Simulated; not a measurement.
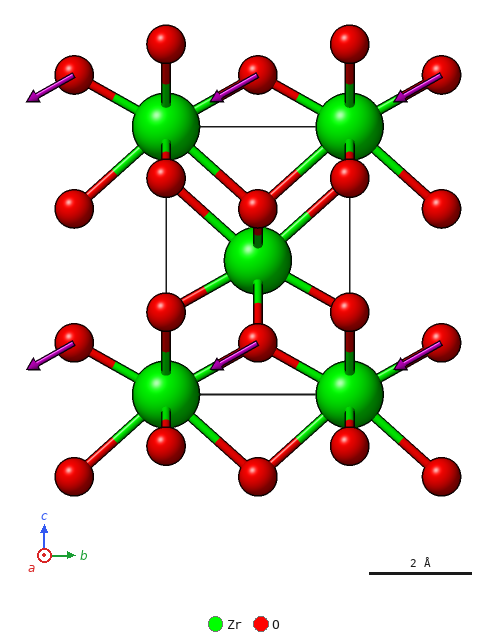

Solid ZrO2 (P4_2/nmc): O3 (one in each cell of 6 atoms) is moved towards the nearest copy of atom 1 (Zr) at 2.077 Å, all else fixed. The picture shows the reference cell. The purple arrows give the direction of positive displacement. A ball-and-stick model of the cell of the calculation, seen along the a axis.

All numbers below come from an electronic-structure code, DFT PBE, scalar-relativistic, plane waves, PAW. Set-up: plane-wave cutoff 420 eV; k-point mesh 6 × 6 × 4; occupations gaussian; smearing width 0.05 eV; no spin polarisation. Energies (free energies at the smearing named) are counted from the relaxed crystal.

Input file:
```yaml
crystal:
  lattice:
    - [3.6210708618, 0.0, 0.0]
    - [0.0, 3.6210708618, 0.0]
    - [0.0, 0.0, 5.2824585185]
  atoms:
    - { symbol: Zr, position: [0.0, 0.0, 0.0] }
    - { symbol: Zr, position: [0.5, 0.5, 0.5] }
    - { symbol: O, position: [0.0, 0.5, 0.1927881265] }
    - { symbol: O, position: [0.0, 0.5, 0.6927881265] }
    - { symbol: O, position: [0.5, 0.0, 0.3072118735] }
    - { symbol: O, position: [0.5, 0.0, 0.8072118735] }
basis:
  ecutwfc: 420
kpoints:
  mp_grid: { grid: [6, 6, 4] }
hamiltonian:
  xc: pbe
scf:
  occupations: { method: gaussian, width: 0.05 }
output:
  forces: true
  stress: true
  eigenvalues: true
```

Command:
```bash
dft run input.yaml --threads 1 --pin off --max-ram 2560MiB --backend cpu --events-out ev --progress --plain --runs-dir out
```

Predict the energy profile (the displacement: −0.600, −0.450, −0.300, −0.150, 0.000, 0.150, 0.300, 0.450, 0.525, 0.600 Å).

Answer.
| displacement (Å) | energy change (eV/cell) |
| --- | --- |
| −0.600 | 1.82 |
| −0.450 | 1.11 |
| −0.300 | 0.54 |
| −0.150 | 0.15 |
| 0.000 | 0.00 |
| 0.150 | 0.19 |
| 0.300 | 0.91 |
| 0.450 | 2.50 |
| 0.525 | 3.84 |
| 0.600 | 5.71 |

Of the computed points the lowest is at the displacement 0.00 Å, 0.00 eV/cell. The end points stand at 1.82 eV/cell (−0.60 Å) and 5.71 eV/cell (0.60 Å). A fit over the points gives a curvature at zero of about 16 eV/Å². The well is lopsided: at ±0.600 Å the energy is 3.1 times higher on the positive side. At the highest point the shortest interatomic distance is 1.48 Å, against 2.08 Å in the reference. The distortion takes the space group from P4_2/nmc to Pm.

Time and hardware: 9 of the runs behind this (PBE single point; inputs of 6 atoms) took 9.4 to 15 s of wall time each (median 9.8 s), on one thread of Arm Neoverse V1. The hosts were shared, so the times are rough. The program was a development build.
